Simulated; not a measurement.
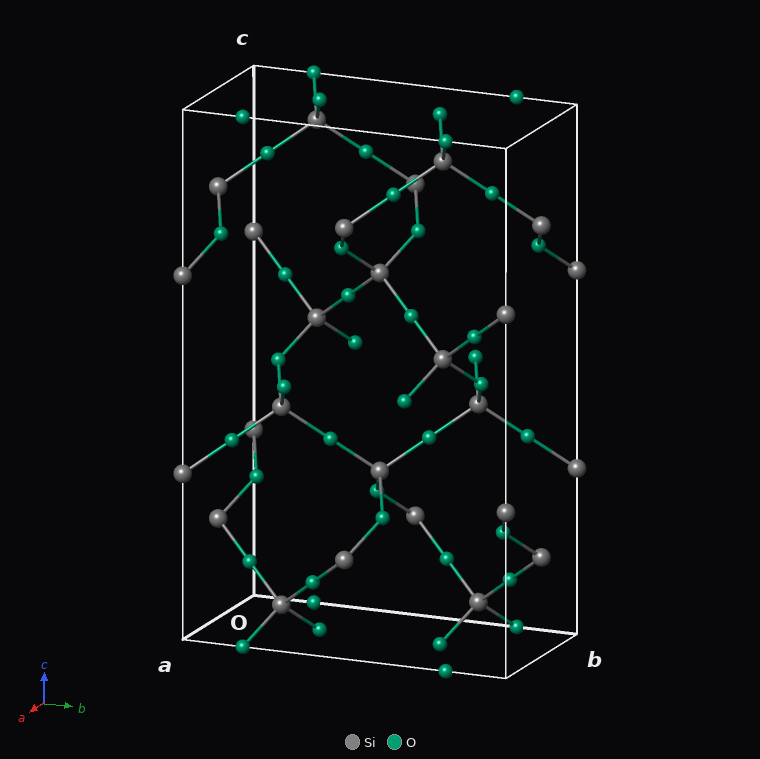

For SiO2, the input geometry of an electronic-structure calculation (not necessarily at equilibrium): one unit cell is drawn above. All values are computed from the atomic coordinates in the standard setting (tolerance 0.002 Å).

```
CELL_PARAMETERS angstrom
4.75872 0.00000 0.00000
0.00000 9.52193 0.00000
0.00000 0.00000 14.85525
ATOMIC_POSITIONS crystal
Si 0.75000 0.75000 0.56316
Si 0.50000 0.00000 0.81316
Si 0.00000 0.00000 0.68684
Si 0.75000 0.75000 0.93684
O 0.87500 0.62500 0.87500
O 0.87500 0.87500 0.62500
O 0.62500 0.62500 0.62500
O 0.62500 0.87500 0.87500
O 0.50000 0.68621 0.00000
O 0.00000 0.81379 0.00000
O 0.25000 0.93621 0.75000
O 0.25000 0.56379 0.75000
Si 0.75000 0.25000 0.06316
Si 0.50000 0.50000 0.31316
Si 0.00000 0.50000 0.18684
Si 0.75000 0.25000 0.43684
O 0.87500 0.12500 0.37500
O 0.87500 0.37500 0.12500
O 0.62500 0.12500 0.12500
O 0.62500 0.37500 0.37500
O 0.50000 0.18621 0.50000
O 0.00000 0.31379 0.50000
O 0.25000 0.43621 0.25000
O 0.25000 0.06379 0.25000
Si 0.25000 0.75000 0.06316
Si 0.00000 0.00000 0.31316
Si 0.50000 0.00000 0.18684
Si 0.25000 0.75000 0.43684
O 0.37500 0.62500 0.37500
O 0.37500 0.87500 0.12500
O 0.12500 0.62500 0.12500
O 0.12500 0.87500 0.37500
O 0.00000 0.68621 0.50000
O 0.50000 0.81379 0.50000
O 0.75000 0.93621 0.25000
O 0.75000 0.56379 0.25000
Si 0.25000 0.25000 0.56316
Si 0.00000 0.50000 0.81316
Si 0.50000 0.50000 0.68684
Si 0.25000 0.25000 0.93684
O 0.37500 0.12500 0.87500
O 0.37500 0.37500 0.62500
O 0.12500 0.12500 0.62500
O 0.12500 0.37500 0.87500
O 0.00000 0.18621 0.00000
O 0.50000 0.31379 0.00000
O 0.75000 0.43621 0.75000
O 0.75000 0.06379 0.75000
```

**What is its point group?**

mmm (D2h), order 8, orthorhombic system: three twofold axes, three mirror planes, an inversion centre.

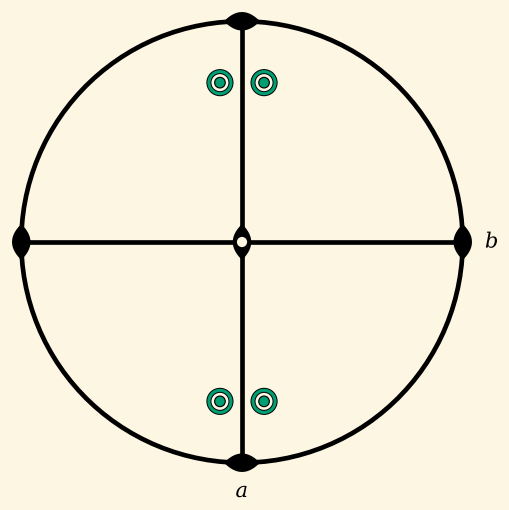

Stereographic projection: filled dots lie in the upper hemisphere, open rings in the lower; heavy lines are mirror planes (a heavy rim: a mirror in the plane of the page); lens, triangle, square and hexagon are 2-, 3-, 4- and 6-fold axes, a lens in an open square is −4, a triangle in an open hexagon −6; thin dashed diameters join the ends of axes that lie in the page; a small open circle marks inversion. The poles are one general form. The c axis points at the viewer.

**What does this class allow?**

Class mmm is centrosymmetric, so neither piezoelectric nor pyroelectric; it is not chiral. Its Laue class is mmm.

The PBE single point behind this (12 atoms in its input) took 15 s (wall time) on 2 threads of Arm Neoverse V1, with a peak memory of 0.6 GiB. Command: `dft run input.yaml --threads 2 --pin off --max-ram 5120MiB --backend cpu --events-out ev --progress --plain --runs-dir out`. The host was shared, and the program was a development build.
